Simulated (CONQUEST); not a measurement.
## A series of single points on PtSe$_{2}$

System: PtSe$_{2}$ (P-3m1, 6 atoms in the cell).
Method: Kohn-Sham DFT of a periodic cell, PBEsol, PseudoDojo NC PBEsol, no spin polarisation (CONQUEST 1.3).

The 7 runs differ only in the geometry, by an even scaling of the cell at fixed fractional positions. The structure derives from an entry of the Crystallography Open Database.

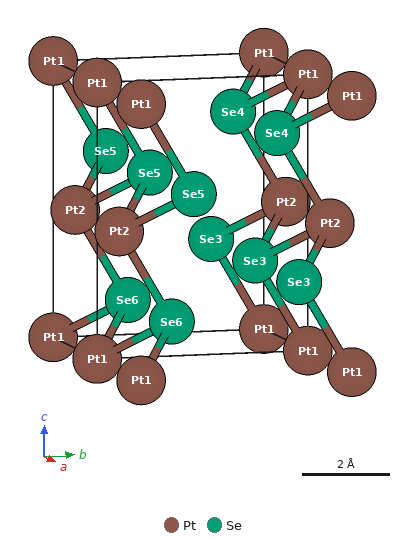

Figure 1. The structure of run 4 (ball-and-stick view of the cell of the calculation, repeated 2 × 1 × 1, seen slightly off an axis; atoms are numbered from 1 in the order of the input).

## Input of run 4
```
IO.Title PtSe2
IO.Coordinates coords.dat
IO.FractionalAtomicCoords T
IO.Iprint 2
IO.Iprint_init 1
General.NumberOfSpecies 2
General.PseudopotentialType hamann
AtomMove.TypeOfRun static
AtomMove.FullStress T
Grid.PointsAlongX 36
Grid.PointsAlongY 48
Grid.PointsAlongZ 64
DM.SolutionMethod diagon
Diag.MPMesh T
Diag.GammaCentred T
Diag.MPMeshX 7
Diag.MPMeshY 5
Diag.MPMeshZ 4
Diag.kT 0.00183747
minE.SCTolerance 1e-6
SC.MaxIters 100
IO.AtomChargeOutput T
%block ChemicalSpeciesLabel
1 195.080 Pt
2 78.960 Se
%endblock
```

Command:
```bash
Conquest
```

Lattice vectors (Å) and fractional positions of run 4:
```
   3.724000    0.000000    0.000000
   0.000000    5.062000    0.000000
   0.000000    0.000000    6.450157
Pt  0.000000  0.000000  0.000000
Pt  0.500000  0.000000  0.500000
Se  0.000000  0.750000  0.333333
Se  0.500000  0.750000  0.833333
Se  0.000000  0.250000  0.666667
Se  0.500000  0.250000  0.166667
```

Run 3 has the same physical settings and fractional positions; its lattice vectors (Å) are:
```
   3.699006    0.000000    0.000000
   0.000000    5.028026    0.000000
   0.000000    0.000000    6.406866
```

## Results, with one run withheld

```csv
run,volume per atom (Å³),"free energy per atom, from the lowest run given (meV)",pressure (GPa)
1,19.049,96.84,16.53
2,19.455,60.50,12.30
3,19.860,?,?
4,20.265,14.69,5.80
5,20.671,3.82,2.79
6,21.076,0.00,0.19
7,21.481,2.11,−1.92
```

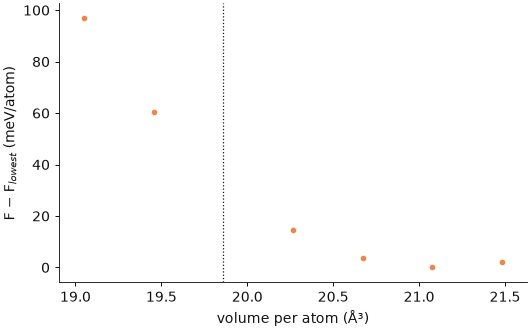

Figure 2. Free energy per atom of the runs given; the dotted line marks run 3.

What should run 3 give?

A cubic polynomial in V^(−2/3) (the Birch–Murnaghan form), fitted to the 6 runs given, misses them by at most 0.14 meV per atom. With x = V^(−2/3) − 0.13437 Å⁻², it reads F = 13.476 + 7794 x + 1.1137e+06 x² + 4.2506e+05 x³ (meV per atom). At run 3 it gives 33.37 meV per atom, and the run itself gives 33.50. The slope of the fit gives a pressure −dF/dV of 8.97 GPa there, and the run prints 9.11 GPa. The two needn't agree exactly: the fit is approximate, and the printed stress carries an error of its own. The fit has its minimum at 21.124 Å³ per atom, where V d²F/dV² gives 128 GPa. Cell shape and fractional positions are held, so this is the stiffness under even scaling; the relaxed bulk modulus wasn't computed and can be far lower in a crystal of layers, chains or molecules like this one.

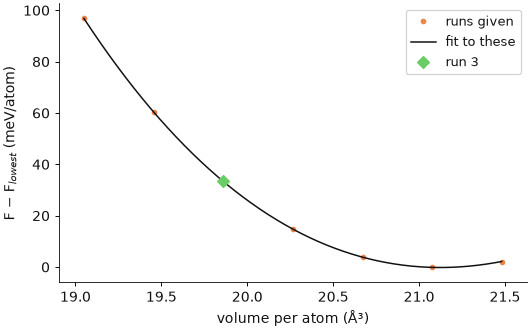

Figure 3. The fit and the withheld run.

## Some lines of the output (run 3)
```
[...]
          DFT Total Energy                 :      -745.517737515054250 Ha
          Free Energy (E-TS)               :      -745.546191339226880 Ha
          DFT Total Energy                 :      -745.545450006762962 Ha
          Free Energy (E-TS)               :      -745.546120999107188 Ha
          DFT Total Energy                 :      -745.545634621669592 Ha
          Free Energy (E-TS)               :      -745.546113721962229 Ha
          DFT Total Energy                 :      -745.545649411113232 Ha
          Free Energy (E-TS)               :      -745.546113594988469 Ha
          DFT Total Energy                 :      -745.545651733039449 Ha
          Free Energy (E-TS)               :      -745.546113723564076 Ha
          DFT Total Energy                 :      -745.545651631582814 Ha
      | Free Energy as E-TS      =      -745.546113723564076 Ha
      |* DFT total energy        =      -745.545651631582814 Ha
    force: Average pressure:      9.10703016 GPa
```

Notes: Spin–orbit coupling is left out, which matters for Pt. With a small basis of atomic orbitals these values can differ much from converged plane-wave results.

Run times: 7 timed runs behind this (PBEsol equation of state) needed 41 to 46 s of wall time each (median 44 s), on one thread of AMD EPYC 9R45 (Zen 5). The hosts were shared with other jobs.
